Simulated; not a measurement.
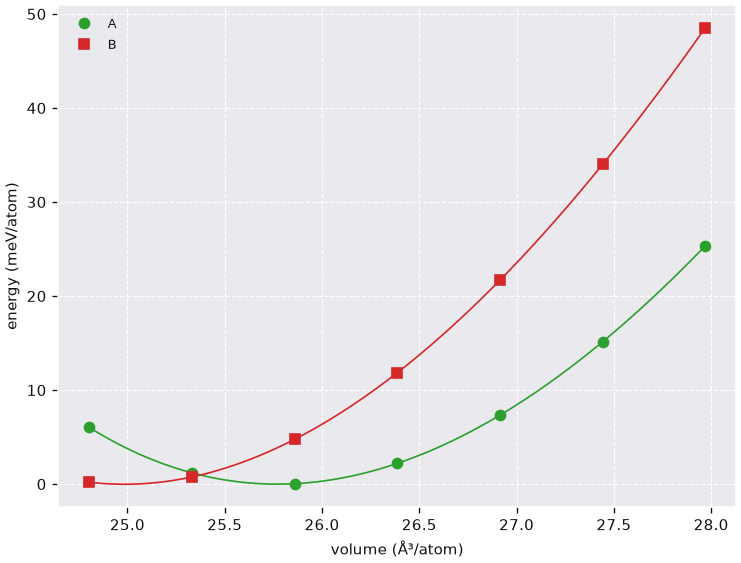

The figure compares two calculations of the energy against volume, each curve from its own zero. The first is for MgTe, space group P6_3/mmc (No. 194).

The cell holds 4 atoms.

Computed with an electronic-structure code: plane-wave DFT, no spin polarisation; energies at scaled volumes of the given cell, shape and fractions fixed, counted from the fit's minimum, third-order Birch-Murnaghan fit. Level: PBEsol.

| setting | value |
| --- | --- |
| k mesh | 7×7×4 |
| occupations | Fermi–Dirac |
| smearing width | 0.05 eV |
| potentials | built-in PAW |
| wave cutoff | 420 eV |
| density cutoff | 1680 eV |

In the second, the level changes from PBEsol to LDA.

Q: Which of A and B is the second calculation, and what did the change do?

A: B. The equilibrium volume falls from 25.77 to 24.98 Å³/atom (−3.1 %) and the bulk modulus rises from 49.9 to 53.2 GPa (+6.6 %).

For both, limits of the calculation: shape and atomic fractions are frozen while scaling, which makes layered, chain and framework solids too stiff.

V0 and the bulk modulus come from third-order Birch–Murnaghan fits.

Wall times with 4 atoms in the input: PBEsol single point (7 runs), 2.4 to 3.4 s each; LDA single point (7 runs), 2.2 to 3.2 s each; LDA equation of state, 19 s; PBEsol equation of state, 19 s. They ran on one thread of Intel Xeon at 2.3 GHz. Each time covers all that its run computed. The hosts were shared with other jobs. The program was a development build.
